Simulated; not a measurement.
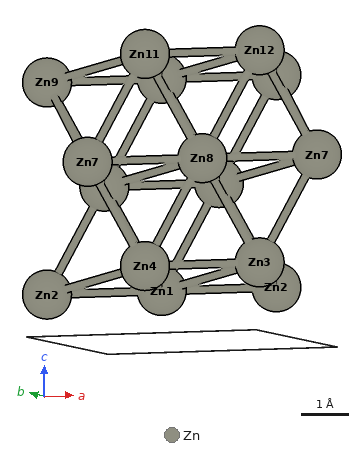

A slab of composition Zn (cut from the P6_3/mmc phase), before the constrained relaxation. The picture is a ball-and-stick view of the cell of the calculation, outlined in the plane, without the vacuum, seen from a free direction.

Case: clean slab, lower planes held. The slab is the (1 0 0) face of Zn. 6 atoms are held fixed.

Method: DFT PBE+D3(BJ), scalar-relativistic, plane waves, PAW.

The input:
```yaml
crystal:
  lattice:
    - [5.2355063798, 0.0, 0.0]
    - [0.0, 4.8035762477, 0.0]
    - [0.0, 0.0, 21.289761781]
  atoms:
    - { symbol: Zn, position: [0.5, 0.75, 0.3757674737] }
    - { symbol: Zn, position: [0.0, 0.75, 0.3757674737] }
    - { symbol: Zn, position: [0.75, 0.25, 0.4112624812] }
    - { symbol: Zn, position: [0.25, 0.25, 0.4112624812] }
    - { symbol: Zn, position: [0.75, 0.75, 0.4822524962] }
    - { symbol: Zn, position: [0.25, 0.75, 0.4822524962] }
    - { symbol: Zn, position: [0.0, 0.25, 0.5177475038] }
    - { symbol: Zn, position: [0.5, 0.25, 0.5177475038] }
    - { symbol: Zn, position: [0.0, 0.75, 0.5887375188] }
    - { symbol: Zn, position: [0.5, 0.75, 0.5887375188] }
    - { symbol: Zn, position: [0.25, 0.25, 0.6242325263] }
    - { symbol: Zn, position: [0.75, 0.25, 0.6242325263] }
basis:
  ecutwfc: 420
kpoints:
  mp_grid: { grid: [4, 4, 1] }
hamiltonian:
  xc: pbe
  dispersion: d3bj
scf:
  occupations: { method: gaussian, width: 0.1 }
output:
  forces: true
  eigenvalues: true
relax:
  adjacent_minimum: "off"
  f_tol: 0.03
  max_steps: 70
  constraints: [{ sites: [0, 1, 2, 3, 4, 5] }]
efield:
  axis: 3
  dipole_correction: true
  ramp_width: 0.04
```

Command:
```bash
dft run input.yaml --threads 4 --pin off --max-ram 10240MiB --backend cpu --events-out ev --progress --plain --runs-dir out
```

Where does the constrained relaxation end?

Answer. After 4 accepted moves (5 points after the start) the energy has fallen by 0.340 eV per cell of the calculation. Largest force component left free by the constraints: 0.79 eV/Å at the start, 0.0083 eV/Å at the end. 1 step only repeated the SCF at the same geometry. The largest moves, 0.54 Å, are those of Zn9 and Zn10. Zn10 goes along the normal (+c). The cell doesn't change. Among the contacts that change: Zn5–Zn10 2.618 → 3.097 Å, Zn7–Zn9 2.838 → 3.146 Å, Zn10–Zn11 2.838 → 2.749 Å, Zn7–Zn11 2.618 → 2.654 Å. Bond angles that change, for instance: Zn11–Zn9–Zn12 149.1° → 168.4°, Zn11–Zn9–Zn11 115.6° → 121.8°. Cost: 58 s on 4 threads of Arm Neoverse V2, on a shared host, peak memory 1.3 GiB.

Step by step:

| step | E − E(0), meV/atom | largest force component, eV/Å | note |
| --- | --- | --- | --- |
| 0 | 0.00 | 0.7919 |  |
| 1 | -13.07 | 0.5097 |  |
| 2 | -24.35 | 0.2123 |  |
| 3 | -28.23 | 0.0287 |  |
| 4 | -28.23 | 0.0287 | same geometry, SCF repeated |
| 5 | -28.30 | 0.0083 |  |

After the run, drawn alike:

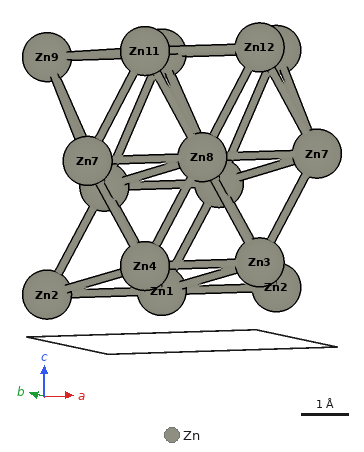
